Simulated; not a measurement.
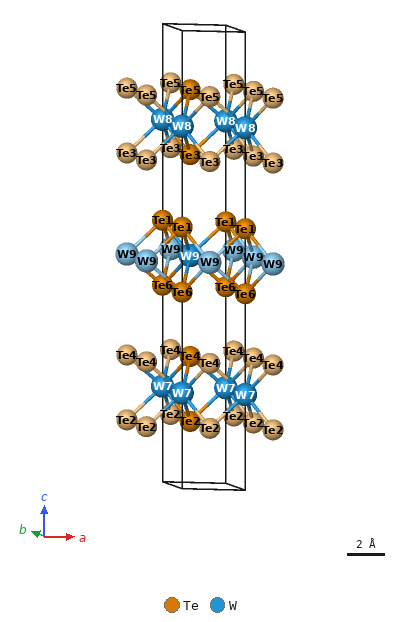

**Figure 1.** The structure (ball-and-stick view of the cell of the calculation, with the vacuum cut short, seen slightly off an axis; neighbours outside the cell are drawn fainter; atoms are numbered from 1 in the order of the input). An atom can appear more than once, as a periodic image. Near neighbours in the periodic cell (some may lie outside the picture): Te has 3 W at 2.73 Å; W has 6 Te at 2.73 Å.

Run report: WTe$_{2}$, single-point calculation

WTe$_{2}$ (9 atoms in the cell), computed with DFT PBE+D3(BJ), scalar-relativistic, plane waves, PAW, no spin polarisation.

The structure derives from a Materials Project entry. Figures and captions count atoms from 1; the log counts them from 0 in places.

### The input
```yaml
crystal:
  lattice:
    - [3.5618964625, 0.0, 0.0]
    - [-1.7809482313, 3.0846928222, 0.0]
    - [0.0, 0.0, 31.94851167]
  atoms:
    - { symbol: Te, position: [0.0, 0.0, 0.05624042] }
    - { symbol: Te, position: [0.33333333, 0.66666667, 0.71270195] }
    - { symbol: Te, position: [0.33333333, 0.66666667, 0.17489627] }
    - { symbol: Te, position: [0.33333333, 0.66666667, 0.82510373] }
    - { symbol: Te, position: [0.33333333, 0.66666667, 0.28729805] }
    - { symbol: Te, position: [0.0, 0.0, 0.94375958] }
    - { symbol: W, position: [0.0, 0.0, 0.76887451] }
    - { symbol: W, position: [0.0, 0.0, 0.23112549] }
    - { symbol: W, position: [0.33333333, 0.66666667, 0.0] }
basis:
  ecutwfc: 420
kpoints:
  mp_grid: { grid: [6, 6, 1] }
hamiltonian:
  xc: pbe
  dispersion: d3bj
scf:
  occupations: { method: gaussian, width: 0.1 }
output:
  forces: true
  stress: true
  eigenvalues: true
```

Hardware: 2 threads of Intel Xeon (Sapphire Rapids), 16 GiB of memory available, shared host.

Run as:
```bash
dft run input.yaml --threads 2 --pin off --max-ram 5120MiB --backend cpu --events-out ev --progress --plain --runs-dir out
```

### Log
```
Engine: dft, x86_64-unknown-linux-gnu
Pseudopotentials: kind: paw
Pseudopotential: Te, paw, valence charge 16, recommended cutoff 420 eV (normal), Te.paw
Pseudopotential: W, paw, valence charge 14, recommended cutoff 420 eV (normal), W.paw
Functional definition: PBE
  parameter kappa = 0.804
  parameter beta = 0.06672455060314922
  exchange = pbe_x(kappa = kappa, mu = beta*pi^2/3)
  correlation = pbe_c(beta = beta)
Crystal: 9 atoms, lattice volume = 351.030 Å³
Basis set: ecut = 420 eV, 6773 PW (Γ), exchange–correlation on 48×48×432 points (8 copies of the dense FFT grid, shifted against one another)
Bands: 83, of which v1, the nominal top of the filled ones, is band 69 counted from 1 (68 counted from 0)
Symmetry: 12 space group operations
Space group: P-6m2 (ITA 187), of the structure as read, at distance tolerance 7.1e-5 Å
k-points: 7 of 36 (time reversal used)
Non-local potential: Te, projectors of the file, l = 0: 2, l = 1: 2, l = 2: 2, l = 3: 2
Non-local potential: W, projectors of the file, l = 0: 3, l = 1: 2, l = 2: 2, l = 3: 1
PAW form: soft (Blöchl's): semilocal exchange-correlation on the pseudo side does not see the compensation charge
PAW one-centre angular grid: Te, 590 points (default); XC on 64 Gauss nodes
PAW one-centre angular grid: W, 590 points (default); XC on 64 Gauss nodes
Initial density: superposition of atomic densities (neutral atoms: chi_scale 0, normalization atom), corrected by the library's trained network
Initial wavefunctions: pseudopotential atomic-orbital guess
Functional: x = pbe(κ = 0.804, μ = 0.2195149727645171), c = pbe(β = 0.06672455060314922)
SCF iter   1: F=—  HF=-73038.868332 eV  |F-HF|=—  |Δ(HF+E_count)|=         —  Δρ=3.50e-3  dr2=6.08e-2  ethr=1.77e-3  ⟨swp⟩=8.3  Hψ=2404  notcnv=0
preconditioner: auto → Resta (q_TF=auto, 2.335 Å⁻¹)  ε∞=4.9  [insulator: Δε(μ)=0.940 eV  Ē_g=7.402 eV  σ=0.100 eV  W_gap=1.00  n_scr=88 (ndim 8)  ℏωp=14.6 eV  f_vac=0.332  D(μ)=0.00/eV (n_scr^D=0)  ε∞_Penn≈4.9  vacuum switching on, ρ_ref=4.0e-3 e/Å³]
SCF iter   2: F=—  HF=-73038.874966 eV  |F-HF|=—  |Δ(HF+E_count)|=   6.63e-3  Δρ=1.96e-3  dr2=1.38e-2  ethr=4.41e-5  ⟨swp⟩=2.0  Hψ=845  notcnv=0  defer=6
SCF iter   3: F=—  HF=-73038.878588 eV  |F-HF|=—  |Δ(HF+E_count)|=   3.62e-3  Δρ=1.12e-3  dr2=3.49e-3  ethr=1.00e-5  ⟨swp⟩=2.0  Hψ=676  notcnv=0
automatic band count: iteration 3 solves 81 bands in place of 83: the levels show a gap, and the empty bands left out lie too high to hold charge; the band table lists the bands solved (type scf.n_extra_bands for more)
SCF iter   4: F=—  HF=-73038.880832 eV  |F-HF|=—  |Δ(HF+E_count)|=   2.24e-3  Δρ=1.34e-4  dr2=1.72e-4  ethr=2.53e-6  ⟨swp⟩=2.0  Hψ=712  notcnv=0
SCF iter   5: F=—  HF=-73038.880868 eV  |F-HF|=—  |Δ(HF+E_count)|=   3.61e-5  Δρ=8.67e-5  dr2=8.32e-5  ethr=1.24e-7  ⟨swp⟩=2.9  Hψ=762  notcnv=0
SCF iter   6: F=—  HF=-73038.881005 eV  |F-HF|=—  |Δ(HF+E_count)|=   1.37e-4  Δρ=3.69e-5  dr2=1.34e-5  ethr=6.03e-8  ⟨swp⟩=2.0  Hψ=693  notcnv=0
SCF iter   7: F=—  HF=-73038.881008 eV  |F-HF|=—  |Δ(HF+E_count)|=   2.66e-6  Δρ=1.14e-5  dr2=9.95e-7  ethr=9.69e-9  ⟨swp⟩=2.0  Hψ=723  notcnv=0
SCF iter   8: F=—  HF=-73038.881008 eV  |F-HF|=—  |Δ(HF+E_count)|=   4.28e-7  Δρ=7.07e-6  dr2=5.45e-7  ethr=7.21e-10  ⟨swp⟩=2.1  Hψ=743  notcnv=0
SCF iter   9: F=-73038.881008 eV  HF=-73038.881008 eV  |F-HF|=1.94e-9  |Δ(HF+E_count)|=   4.91e-8  Δρ=2.68e-6  dr2=5.03e-8  ethr=7.25e-11  ⟨swp⟩=9.9  Hψ=2461  notcnv=0
SCF 1 converged in 9 iterations: F = -73038.881008 eV  dr2 = 5.03e-8
  greatest PAW one-centre occupation: 0.999 electrons in one spin orbital (limit 2), on the W atom at site 8 (counted from 0), in its partial waves of l = 0
SCF converged after 9 iterations
Free energy (F): -73038.881008 eV
Harris-Foulkes:  -73038.881008 eV  (|F-HF|=1.94e-9)
Internal energy: -73038.881008 eV  (E = F + TS)
E sigma→0 (E₀):  -73038.881008 eV
Fermi energy:    7.053857 eV
--- Per-component energies (eV) ---
  E_band       = -2670.242682
  E_kinetic    = 2437.337952
  E_local      = -100049.074860  (includes V_loc(G=0)·N_el)
  E_nonlocal   = -1854.821768
  E_hartree    = 50399.260257
  E_xc         = -1546.441977
  E_vxc        = -1341.392282  (∫ρ·V_xc dr)
  E_paw        = -53665.460652  (= ΣΔE_a)
  E_vpaw       = -2660.757906  (= ΣTr[D̂ρ^β])
  E_aug_tail   = -0.001247  (compensation charges beyond the density's cutoff)
  E_ewald      = 31244.404634
  E_disp       = -4.083347  (pairwise vdW)
  E_smearing   = -0.000000  (= −TS)
  E_closure    = -0.000000  (closes the sum)
  Σ components = -73038.881008   (vs F -73038.881008, Δ=0.00e0)
--- Forces (eV/Å), atoms counted from 1 ---
  atom   1  Te     0.00000000    -0.00000000     0.21730234
  atom   2  Te     0.00000000    -0.00000000    -0.11618111
  atom   3  Te     0.00000000    -0.00000000    -0.24119336
  atom   4  Te     0.00000000    -0.00000000     0.24119336
  atom   5  Te     0.00000000    -0.00000000     0.11618111
  atom   6  Te    -0.00000000    -0.00000000    -0.21730234
  atom   7  W     -0.00000000    -0.00000000     0.04652725
  atom   8  W     -0.00000000    -0.00000000    -0.04652725
  atom   9  W      0.00000000    -0.00000000     0.00000000
  max |Σ_I F_I| component: 1.11e-16 eV/Å
--- Stress (GPa, compression-positive) ---
       -1.475638       0.000000       0.000000
        0.000000      -1.475638      -0.000000
        0.000000      -0.000000      -0.239039
  P = ⅓ Tr σ = -1.0634 GPa (-10.634 kbar)
--- Band table (eV; the first three rows and the last of 7) ---
  k-point 0: bands = ["-67.3397", "-67.3376", "-67.3376", "-31.5919", "-31.5900", "-31.5900", "-31.5837", "-31.5837", "-31.5821", "-31.5821", "-31.5821", "-31.5821", "-30.0873", "-30.0873", "-30.0824", "-30.0824", "-30.0824", "-30.0824", "-30.0757", "-30.0757", "-30.0696", "-30.0696", "-30.0696", "-30.0696", "-30.0279", "-30.0279", "-30.0221", "-30.0221", "-30.0221", "-30.0221", "-30.0178", "-30.0152", "-30.0152", "-30.0122", "-30.0122", "-30.0079", "-30.0070", "-30.0070", "-30.0070", "-30.0070", "-29.9984", "-29.9984", "-6.5351", "-6.4899", "-6.4452", "-5.3650", "-5.2764", "-5.1989", "0.6648", "0.9300", "1.2113", "4.0089", "4.5814", "4.6423", "4.6423", "4.6441", "4.6441", "4.6480", "4.6480", "5.2561", "5.5642", "5.5642", "5.5707", "5.5707", "5.5775", "5.5775", "5.8863", "6.2627", "6.4566", "9.5414", "9.5414", "9.5632", "9.5632", "9.5818", "9.5818", "9.8100", "9.8100", "9.8594", "9.8594", "9.8968", "9.8968"]
  k-point 1: bands = ["-67.3390", "-67.3369", "-67.3369", "-31.6039", "-31.6023", "-31.6023", "-31.5966", "-31.5948", "-31.5947", "-31.5901", "-31.5885", "-31.5885", "-30.0827", "-30.0826", "-30.0785", "-30.0785", "-30.0784", "-30.0779", "-30.0779", "-30.0730", "-30.0716", "-30.0716", "-30.0669", "-30.0669", "-30.0283", "-30.0234", "-30.0224", "-30.0224", "-30.0214", "-30.0195", "-30.0195", "-30.0129", "-30.0123", "-30.0119", "-30.0119", "-30.0064", "-30.0063", "-30.0054", "-30.0049", "-30.0049", "-29.9956", "-29.9956", "-6.1466", "-6.1018", "-6.0575", "-5.1110", "-5.0293", "-4.9584", "1.1044", "1.3624", "1.6412", "3.6819", "3.6850", "3.7102", "3.7106", "4.0436", "4.2949", "4.9474", "4.9537", "4.9620", "5.0680", "5.0790", "5.0896", "5.3057", "5.4367", "5.7082", "5.8531", "6.0767", "6.1277", "8.4526", "8.5731", "8.7122", "8.8164", "8.9214", "9.0011", "9.1435", "9.2040", "9.2610", "9.9003", "9.9638", "10.0138"]
  k-point 2: bands = ["-67.3375", "-67.3354", "-67.3354", "-31.6444", "-31.6428", "-31.6428", "-31.6060", "-31.6042", "-31.6042", "-31.6029", "-31.6013", "-31.6013", "-30.0844", "-30.0797", "-30.0797", "-30.0762", "-30.0736", "-30.0699", "-30.0699", "-30.0691", "-30.0691", "-30.0673", "-30.0609", "-30.0609", "-30.0291", "-30.0284", "-30.0230", "-30.0230", "-30.0223", "-30.0223", "-30.0121", "-30.0088", "-30.0053", "-30.0044", "-30.0043", "-30.0010", "-30.0010", "-30.0005", "-30.0003", "-30.0001", "-29.9899", "-29.9899", "-5.1568", "-5.1176", "-5.0791", "-4.4793", "-4.4207", "-4.3720", "1.5887", "1.6611", "1.7250", "2.2867", "2.4071", "2.6157", "2.6404", "2.7606", "2.8106", "4.3207", "4.3362", "4.3518", "4.7111", "4.8961", "5.0941", "5.3531", "5.4136", "5.4473", "5.5901", "5.6167", "5.6420", "8.0334", "8.1930", "8.3685", "8.3730", "8.4083", "8.4453", "9.1636", "9.4412", "9.7912", "10.2740", "10.3913", "10.4952"]
  k-point 6: bands = ["-67.3364", "-67.3343", "-67.3343", "-31.6504", "-31.6489", "-31.6489", "-31.6368", "-31.6352", "-31.6352", "-31.6129", "-31.6110", "-31.6110", "-30.0774", "-30.0763", "-30.0740", "-30.0726", "-30.0726", "-30.0723", "-30.0723", "-30.0668", "-30.0668", "-30.0630", "-30.0571", "-30.0571", "-30.0338", "-30.0330", "-30.0273", "-30.0273", "-30.0266", "-30.0266", "-30.0043", "-30.0018", "-29.9989", "-29.9972", "-29.9972", "-29.9972", "-29.9966", "-29.9966", "-29.9914", "-29.9914", "-29.9866", "-29.9866", "-4.0883", "-4.0848", "-4.0848", "-3.8119", "-3.8061", "-3.8061", "1.5262", "1.5329", "1.5355", "1.7603", "1.8009", "1.8423", "2.4110", "2.4681", "2.5179", "3.1503", "3.1591", "3.3056", "3.3401", "3.4848", "3.4987", "4.6585", "4.6630", "4.6886", "6.4583", "6.5163", "6.5734", "7.5451", "7.5451", "7.5460", "8.3799", "8.6440", "8.9132", "9.2808", "9.3008", "9.3487", "10.5130", "10.5757", "10.9086"]
```

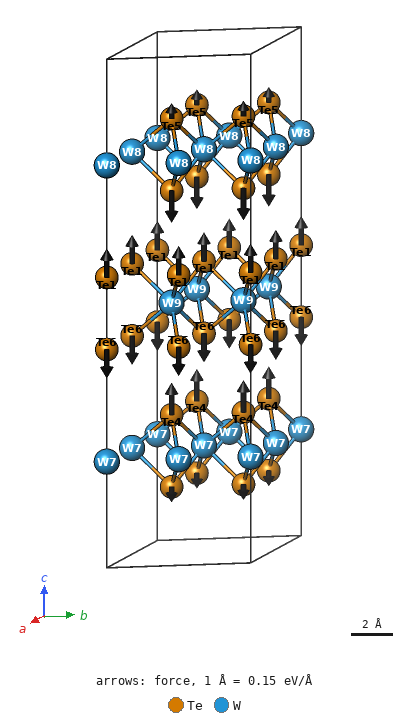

**Figure 2.** Forces on the atoms as black arrows (ball-and-stick view of the 2 × 2 repeat of the cell, with the vacuum cut short, seen slightly off an axis; atoms are numbered from 1 in the order of the input). The largest act on Te3, Te4 (0.24 eV/Å); Te1, Te6 (0.22 eV/Å); Te2, Te5 (0.12 eV/Å). The geometry is not a stationary point of this energy.

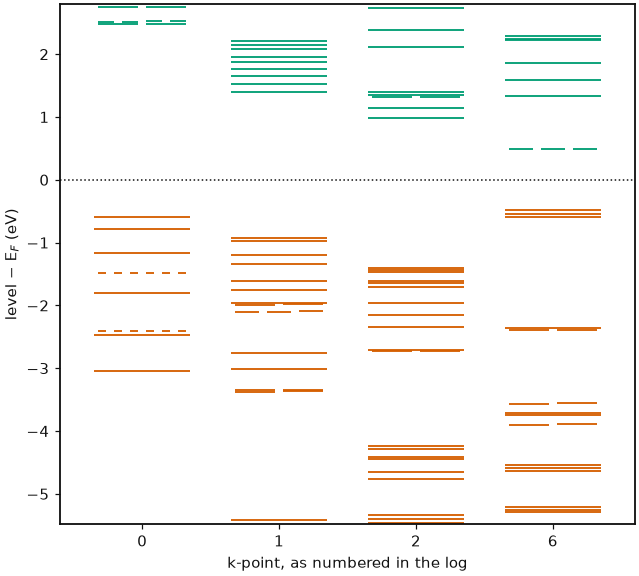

**Figure 3.** Kohn–Sham levels near the Fermi level (dotted) at the few k-points that the log prints; levels within 0.02 eV of each other stand side by side. Among these points the highest filled and lowest empty levels are 0.97 eV apart, which is the gap on the mesh.

### Key numbers

```tsv
quantity	value
outcome	converged
space group (tolerance 0.01 Å)	P-6m2 (187)
electrons treated	138
free energy	−73038.8810 eV
Fermi energy	7.054 eV
gap on the k-point mesh	0.97 eV
pressure	−1.06 GPa
largest force (length of the vector)	0.241 eV/Å
wall time	7.3 s (CPU time 13 s)
peak memory	0.77 GiB
```

Spin–orbit coupling is left out, which matters for W.
